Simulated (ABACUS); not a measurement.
# Electronic-structure run, with input and output: MoS$_{2}$

MoS$_{2}$ (3 atoms in the cell), computed with Kohn-Sham DFT of a periodic cell, r2SCAN, SG15 ONCV 1.2 PBE, no spin polarisation (ABACUS 3.10.1).

The structure derives from an entry of the Crystallography Open Database. It belongs to a series of runs on one base structure; here: bands on the converged density.

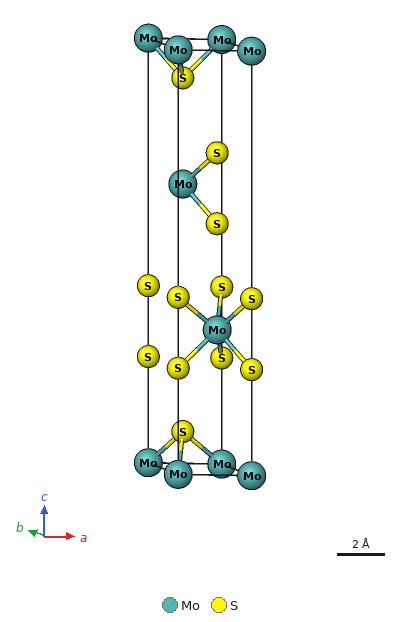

Figure 1. The structure as given in the input (ball-and-stick view of the cell 3 times as large as that of the calculation, set on its symmetry axes, seen slightly off an axis). An atom can appear more than once, as a periodic image. Near neighbours in the periodic cell (some may lie outside the picture): Mo has 6 S at 2.39 Å; S has 3 Mo at 2.39 Å.

Input
```
INPUT_PARAMETERS
suffix              MoS2
calculation         nscf
basis_type          pw
pseudo_dir          ./
symmetry            -1
dft_functional      MGGA_X_R2SCAN+MGGA_C_R2SCAN
ecutwfc             94.0
pseudo_rcut         7
nspin               1
nbands              23
ks_solver           dav
smearing_method     fd
smearing_sigma      0.00367493
scf_thr             1e-08
scf_nmax            100
mixing_type         broyden
mixing_beta         0.7
mixing_tau          1
init_chg            file
pw_diag_thr         1e-07
out_band            1
kpar                4
```

File STRU
```
ATOMIC_SPECIES
Mo 95.9500 Mo_ONCV_PBE-1.2.upf
S 32.0600 S_ONCV_PBE-1.2.upf

LATTICE_CONSTANT
1.8897261246

LATTICE_VECTORS
1.5800000000 0.9122134253 6.1500000000
-1.5800000000 0.9122134253 6.1500000000
0.0000000000 -1.8244268506 6.1500000000

ATOMIC_POSITIONS
Direct

Mo
0.0
1
0.0000000000 0.0000000000 0.0000000000 1 1 1

S
0.0
2
0.4170000000 0.4170000000 0.4170000000 1 1 1
0.2500000000 0.2500000000 0.2500000000 1 1 1
```

File KPT
```
K_POINTS
13
Line
0.00000000 0.00000000 0.00000000 10 // G
0.50000000 0.00000000 0.00000000 10 // L
0.50000000 0.18133401 -0.18133401 1 // B1
0.81866599 0.50000000 0.18133401 10 // B
0.50000000 0.50000000 0.50000000 10 // Z
0.00000000 0.00000000 0.00000000 10 // G
0.34066700 0.00000000 -0.34066700 1 // X
0.65933300 0.34066700 0.00000000 10 // Q
0.50000000 0.50000000 0.00000000 10 // F
0.65933300 0.65933300 0.18133401 10 // P1
0.50000000 0.50000000 0.50000000 1 // Z
0.50000000 0.00000000 0.00000000 10 // L
0.81866599 0.34066700 0.34066700 1 // P
```

Launched with:
```bash
OMP_NUM_THREADS=1 mpirun -np 4 abacus > log
```

What the program printed
```
ABACUS v3.10.1

               Atomic-orbital Based Ab-initio Computation at UStc

 ------------------------------------------------------------------------------------

 READING GENERAL INFORMATION
                           global_out_dir = OUT.MoS2/
                           global_in_card = INPUT
                               pseudo_dir = ./
                              orbital_dir =
                                    DSIZE = 4
                                    GSIZE = 1

 READING UNITCELL INFORMATION
                                    ntype = 2
                  lattice constant (Bohr) = 1.88973
              lattice constant (Angstrom) = 1

 READING ATOM TYPE 1
                               atom label = Mo
                      L=0, number of zeta = 1
                      L=1, number of zeta = 1
                      L=2, number of zeta = 1
             number of atom for this type = 1

 READING ATOM TYPE 2
                               atom label = S
                      L=0, number of zeta = 1
                      L=1, number of zeta = 1
                      L=2, number of zeta = 1
             number of atom for this type = 2

                        TOTAL ATOM NUMBER = 3
DIRECT COORDINATES
    atom                   x                   y                   z     mag                  vx                  vy                  vz
taud_Mo1            0.0000000000        0.0000000000        0.0000000000  0.0000        0.0000000000        0.0000000000        0.0000000000
taud_S1            0.4170000000        0.4170000000        0.4170000000  0.0000        0.0000000000        0.0000000000        0.0000000000
taud_S2            0.2500000000        0.2500000000        0.2500000000  0.0000        0.0000000000        0.0000000000        0.0000000000

                          Volume (Bohr^3) = 358.903
                             Volume (A^3) = 53.1838

 Lattice vectors: (Cartesian coordinate: in unit of a_0)
                +1.58           +0.912213               +6.15
                -1.58           +0.912213               +6.15
                   +0            -1.82443               +6.15
 Reciprocal vectors: (Cartesian coordinate: in unit of 2 pi/a_0)
            +0.316456           +0.182706          +0.0542005
            -0.316456           +0.182706          +0.0542005
                   +0           -0.365412          +0.0542005
 The esolver type has been set to : ksdft_pw

                PAO radial cut off (Bohr) = 7

 Read in pseudopotential file is Mo_ONCV_PBE-1.2.upf
                     pseudopotential type = NC
          exchange-correlation functional = PBE
                 nonlocal core correction = 0
                        valence electrons = 14
                                     lmax = 2
                           number of zeta = 0
                     number of projectors = 6
                           L of projector = 0
                           L of projector = 0
                           L of projector = 1
                           L of projector = 1
                           L of projector = 2
                           L of projector = 2
 XC functional updated to : MGGA_X_R2SCAN+MGGA_C_R2SCAN
          exchange-correlation functional = MGGA_X_R2SCAN+MGGA_C_R2SCAN
                PAO radial cut off (Bohr) = 7

 Read in pseudopotential file is S_ONCV_PBE-1.2.upf
                     pseudopotential type = NC
          exchange-correlation functional = PBE
                 nonlocal core correction = 0
                        valence electrons = 6
                                     lmax = 1
                           number of zeta = 0
                     number of projectors = 4
                           L of projector = 0
                           L of projector = 0
                           L of projector = 1
                           L of projector = 1
 XC functional updated to : MGGA_X_R2SCAN+MGGA_C_R2SCAN
          exchange-correlation functional = MGGA_X_R2SCAN+MGGA_C_R2SCAN
     initial pseudo atomic orbital number = 0

 SETUP THE ELECTRONS NUMBER
            electron number of element Mo = 14
      total electron number of element Mo = 14
             electron number of element S = 6
       total electron number of element S = 12
            AUTOSET number of electrons:  = 26
                           occupied bands = 13
                                   NBANDS = 23
                                   NLOCAL = 27

%%%%%%%%%%%%%%%%%%%%%%%%%%%%%%%%%%%%%%%%%%%%%%%%%%%%%%%%%%%%%%%%%%%%%%%%%%%%%%%%%%%%%%%%%%%%%%%%%%%%%%%%%%
 Warning: the number of valence electrons in pseudopotential > 6 for Mo: [Kr] 4d5 5s1
 Pseudopotentials with additional electrons can yield (more) accurate outcomes, but may be less efficient.
 If you're confident that your chosen pseudopotential is appropriate, you can safely ignore this warning.
%%%%%%%%%%%%%%%%%%%%%%%%%%%%%%%%%%%%%%%%%%%%%%%%%%%%%%%%%%%%%%%%%%%%%%%%%%%%%%%%%%%%%%%%%%%%%%%%%%%%%%%%%%

 SETUP THE PLANE WAVE BASIS
 energy cutoff for charge/potential (unit:Ry) = 376
            fft grid for charge/potential = [ 75, 75, 75 ]
                        fft grid division = [ 1, 1, 1 ]
        big fft grid for charge/potential = [ 75, 75, 75 ]
                                     nbxx = 421875
                                     nrxx = 421875

 SETUP PLANE WAVES FOR CHARGE/POTENTIAL
                    number of plane waves = 44297
                         number of sticks = 2107

 PARALLEL PW FOR CHARGE/POTENTIAL
     PROC   COLUMNS(POT)             PW
        1           2107          44297
 --------------- sum -------------------
        1           2107          44297
                            number of |g| = 3295
                                  max |g| = 34.0021
                                  min |g| = 0

----------- Double Check Mixing Parameters Begin ------------
mixing_type: broyden
mixing_beta: 0.7
mixing_gg0: 1
mixing_gg0_min: 0.1
mixing_ndim: 8
----------- Double Check Mixing Parameters End ------------

 SETUP K-POINTS
                                    nspin = 1
                                   nkstot = 94
K-POINTS DIRECT COORDINATES
 KPOINTS    DIRECT_X    DIRECT_Y    DIRECT_Z  WEIGHT
       1  0.00000000  0.00000000  0.00000000  1.0000
       2  0.05000000  0.00000000  0.00000000  1.0000
       3  0.10000000  0.00000000  0.00000000  1.0000
       4  0.15000000  0.00000000  0.00000000  1.0000
       5  0.20000000  0.00000000  0.00000000  1.0000
       6  0.25000000  0.00000000  0.00000000  1.0000
       7  0.30000000  0.00000000  0.00000000  1.0000
       8  0.35000000  0.00000000  0.00000000  1.0000
       9  0.40000000  0.00000000  0.00000000  1.0000
      10  0.45000000  0.00000000  0.00000000  1.0000
      11  0.50000000  0.00000000  0.00000000  1.0000
      12  0.50000000  0.01813340 -0.01813340  1.0000
      13  0.50000000  0.03626680 -0.03626680  1.0000
      14  0.50000000  0.05440020 -0.05440020  1.0000
      15  0.50000000  0.07253360 -0.07253360  1.0000
      16  0.50000000  0.09066700 -0.09066700  1.0000
      17  0.50000000  0.10880041 -0.10880041  1.0000
      18  0.50000000  0.12693381 -0.12693381  1.0000
      19  0.50000000  0.14506721 -0.14506721  1.0000
      20  0.50000000  0.16320061 -0.16320061  1.0000
      21  0.50000000  0.18133401 -0.18133401  1.0000
      22  0.81866599  0.50000000  0.18133401  1.0000
      23  0.78679939  0.50000000  0.21320061  1.0000
      24  0.75493279  0.50000000  0.24506721  1.0000
      25  0.72306619  0.50000000  0.27693381  1.0000
      26  0.69119959  0.50000000  0.30880041  1.0000
      27  0.65933299  0.50000000  0.34066701  1.0000
      28  0.62746640  0.50000000  0.37253360  1.0000
      29  0.59559980  0.50000000  0.40440020  1.0000
      30  0.56373320  0.50000000  0.43626680  1.0000
[... 64 further k points ...]

           k-point number in this process = 24
       minimum distributed K point number = 23

[... K-POINTS CARTESIAN COORDINATES: 24 rows ...]

[... K-POINTS DIRECT COORDINATES: 24 rows ...]

 SETUP PLANE WAVES FOR WAVE FUNCTIONS
     energy cutoff for wavefunc (unit:Ry) = 94
              fft grid for wave functions = [ 75, 75, 75 ]
                    number of plane waves = 6837
                         number of sticks = 603

 PARALLEL PW FOR WAVE FUNCTIONS
     PROC   COLUMNS(POT)             PW
        1            603           6837
 --------------- sum -------------------
        1            603           6837

 SETUP NONLOCAL PSEUDOPOTENTIALS IN PLANE WAVE BASIS
 Mo non-local projectors:
 projector 1 L=0
 projector 2 L=0
 projector 3 L=1
 projector 4 L=1
 projector 5 L=2
 projector 6 L=2
 S non-local projectors:
 projector 1 L=0
 projector 2 L=0
 projector 3 L=1
 projector 4 L=1
      TOTAL NUMBER OF NONLOCAL PROJECTORS = 34

 Init Non-Local PseudoPotential table :
 Init Non-Local-Pseudopotential done.

                                     npwx = 5542

 -------------------------------------------
 NONSELF-CONSISTENT
 -------------------------------------------

                                 init_chg = file
 try to read charge from file
 Read in the charge density: OUT.MoS2//MoS2-CHARGE-DENSITY.restart
 try to read kinetic energy density from file
 Read in the kinetic energy density: OUT.MoS2//MoS2-TAU-DENSITY.restart

 PW ALGORITHM --------------- ION=   1  ELEC=   1--------------------------------

 k(1/94) Iter steps (avg)=26 threshold=1e-07

 k(2/94) Iter steps (avg)=31 threshold=1e-07

 k(3/94) Iter steps (avg)=23 threshold=1e-07
 k(4/94) Iter steps (avg)=26 threshold=1e-07
 k(5/94) Iter steps (avg)=29 threshold=1e-07
 k(6/94) Iter steps (avg)=43 threshold=1e-07

 k(7/94) Iter steps (avg)=51 threshold=1e-07

 k(8/94) Iter steps (avg)=26 threshold=1e-07
 k(9/94) Iter steps (avg)=20 threshold=1e-07
 k(10/94) Iter steps (avg)=17 threshold=1e-07

 k(11/94) Iter steps (avg)=17 threshold=1e-07

 k(12/94) Iter steps (avg)=17 threshold=1e-07

 k(13/94) Iter steps (avg)=20 threshold=1e-07
 k(14/94) Iter steps (avg)=17 threshold=1e-07
 k(15/94) Iter steps (avg)=19 threshold=1e-07
 k(16/94) Iter steps (avg)=24 threshold=1e-07
 k(17/94) Iter steps (avg)=23 threshold=1e-07
 k(18/94) Iter steps (avg)=27 threshold=1e-07
 k(19/94) Iter steps (avg)=31 threshold=1e-07
 k(20/94) Iter steps (avg)=26 threshold=1e-07
 k(21/94) Iter steps (avg)=27 threshold=1e-07
 k(22/94) Iter steps (avg)=23 threshold=1e-07
 k(23/94) Iter steps (avg)=24 threshold=1e-07
 k(24/94) Iter steps (avg)=23 threshold=1e-07
[... levels at 24 k points of this process ...]

 Density error is 0.00000000000
                          Error Threshold = 1.00000000000e-07
----------------------------------------------------------
     Energy           Rydberg                 eV
----------------------------------------------------------
 E_KohnSham     -178.2340845439      -2424.9991276101
 E_KS(sigma->0) -178.2340843736      -2424.9991252938
 E_Harris       -178.2340845439      -2424.9991276101
 E_band         -12.8004608268       -174.1592042708
 E_one_elec     -89.8791682870       -1222.8688202040
 E_Hartree      55.4225317539        754.0622294392
 E_xc           -24.8270506755       -337.7893537211
 E_Ewald        -118.9503969948      -1618.4031784915
 E_entropy(-TS) -0.0000003405        -0.0000046327
 E_descf        0.0000000000         0.0000000000
 E_exx          0.0000000000         0.0000000000
 E_Fermi        0.8497222607         11.5610644624
----------------------------------------------------------

 charge density convergence is achieved
 final etot is -2424.9991276 eV
 EFERMI = 11.561064462 eV

 STATE ENERGY(eV) AND OCCUPATIONS    NSPIN == 1
 1/24 kpoint (Cartesian) = 0.0000 0.0000 0.0000 (5513 pws)
       1       -53.0008      0.0212766
       2       -26.1733      0.0212766
       3       -25.9397      0.0212766
       4       -25.9397      0.0212766
       5       -4.90982      0.0212766
       6       -3.11292      0.0212766
       7        3.70896      0.0212766
       8        7.38357      0.0212766
       9        7.38357      0.0212766
      10        8.56616      0.0212766
      11        8.56616      0.0212766
      12        9.65590      0.0212766
      13        9.87290      0.0212766
      14        13.2390    5.67456e-17
      15        13.2390    5.67455e-17
      16        13.6292    2.31522e-20
      17        13.6292    2.31522e-20
      18        17.0015    1.18367e-49
      19        19.8706    1.42039e-74
      20        20.1313    7.71914e-77
      21        21.9290        0.00000
      22        21.9290        0.00000
      23        23.7966        0.00000

 2/24 kpoint (Cartesian) = 0.015823 0.0091353 0.0027100 (5525 pws)
       1       -52.9998      0.0212766
       2       -26.1711      0.0212766
       3       -25.9505      0.0212766
       4       -25.9422      0.0212766
       5       -4.86897      0.0212766
       6       -3.10110      0.0212766
       7        3.75735      0.0212766
       8        7.29375      0.0212766
       9        7.42584      0.0212766
      10        8.39872      0.0212766
      11        8.49959      0.0212766
      12        9.70038      0.0212766
      13        9.90997      0.0212766
      14        13.2071    1.07325e-16
      15        13.3086    1.40840e-17
      16        13.4930    3.52545e-19
      17        13.5871    5.37447e-20
      18        17.1964    2.40063e-51
      19        20.0392    4.86991e-76
      20        20.1663    3.83227e-77
      21        21.8820        0.00000
      22        22.0521        0.00000
      23        23.4496        0.00000

 3/24 kpoint (Cartesian) = 0.031646 0.018271 0.0054201 (5526 pws)
       1       -52.9967      0.0212766
       2       -26.1648      0.0212766
       3       -25.9817      0.0212766
       4       -25.9492      0.0212766
       5       -4.74866      0.0212766
       6       -3.06625      0.0212766
       7        3.89621      0.0212766
       8        7.04920      0.0212766
       9        7.54960      0.0212766
      10        8.02255      0.0212766
      11        8.31840      0.0212766
      12        9.72253      0.0212766
      13        9.97106      0.0212766
      14        13.1287    5.14779e-16
      15        13.2110    9.91777e-17
      16        13.4341    1.14517e-18
      17        13.5335    1.56902e-19
      18        17.7119    7.99409e-56
      19        20.1780    3.03262e-77
      20        20.5172    3.43422e-80
      21        21.7697        0.00000
      22        22.4063        0.00000
      23        22.7881        0.00000

 4/24 kpoint (Cartesian) = 0.047468 0.027406 0.0081301 (5520 pws)
       1       -52.9918      0.0212766
       2       -26.1549      0.0212766
       3       -26.0301      0.0212766
       4       -25.9601      0.0212766
       5       -4.55559      0.0212766
       6       -3.01028      0.0212766
       7        4.10412      0.0212766
       8        6.71102      0.0212766
       9        7.57192      0.0212766
      10        7.74520      0.0212766
      11        8.06510      0.0212766
      12        9.66449      0.0212766
      13        9.91819      0.0212766
      14        12.7735    6.25816e-13
      15        13.2869    2.17666e-17
      16        13.2869    2.17598e-17
      17        13.7737    1.28461e-21
      18        18.3774    1.32333e-61
      19        20.2234    1.22356e-77
      20        20.8608    3.56048e-83
      21        21.6450        0.00000
      22        22.3085        0.00000
      23        22.9469        0.00000

 5/24 kpoint (Cartesian) = 0.063291 0.036541 0.010840 (5512 pws)
       1       -52.9857      0.0212766
       2       -26.1425      0.0212766
       3       -26.0904      0.0212766
       4       -25.9739      0.0212766
       5       -4.30109      0.0212766
       6       -2.93663      0.0212766
       7        4.33576      0.0212766
       8        6.35433      0.0212766
       9        7.10248      0.0212766
      10        7.77889      0.0212766
      11        8.00093      0.0212766
      12        9.50767      0.0212766
      13        9.72298      0.0212766
      14        12.5076    1.27662e-10
      15        13.1075    7.86454e-16
      16        13.5314    1.63677e-19
      17        14.0467    5.46462e-24
      18        18.8874    4.92446e-66
      19        20.2818    3.80680e-78
      20        20.7200    5.94614e-82
      21        21.3896    9.08603e-88
      22        22.4020        0.00000
      23        23.5797        0.00000

 6/24 kpoint (Cartesian) = 0.079114 0.045676 0.013550 (5520 pws)
       1       -52.9789      0.0212766
       2       -26.1567      0.0212766
       3       -26.1286      0.0212766
       4       -25.9890      0.0212766
       5       -4.00156      0.0212766
       6       -2.85054      0.0212766
       7        4.50802      0.0212766
       8        6.05817      0.0212766
       9        6.64723      0.0212766
      10        7.50122      0.0212766
      11        8.28609      0.0212766
      12        9.26461      0.0212766
      13        9.46646      0.0212766
      14        12.4276    6.33336e-10
      15        12.9462    1.98198e-14
      16        13.8618    2.20656e-22
      17        14.2923    4.02547e-26
      18        18.9842    7.10153e-67
      19        19.8509    2.10396e-74
      20        20.5451    1.96429e-80
      21        21.4300    4.04983e-88
      22        22.5114        0.00000
      23        24.0354        0.00000

[... levels at 18 further k points ...]

 --------------------------------------------
 !FINAL_ETOT_IS -2424.999127610145 eV
 --------------------------------------------

 Output bands in file: OUT.MoS2/BANDS_1.dat
```

Summary

| quantity | value |
| --- | --- |
| outcome | converged |
| space group (tolerance 0.01 Å) | R3m (160) |
| electrons treated | 26 |
| gap on the band path | 1.00 eV |
| hardware | 4 threads of Intel Xeon @ 2.90GHz (Ice Lake), 192 GiB of memory available, shared host |
| wall time | 7.6 min (CPU time 30 min) |
| peak memory | 1 GiB |
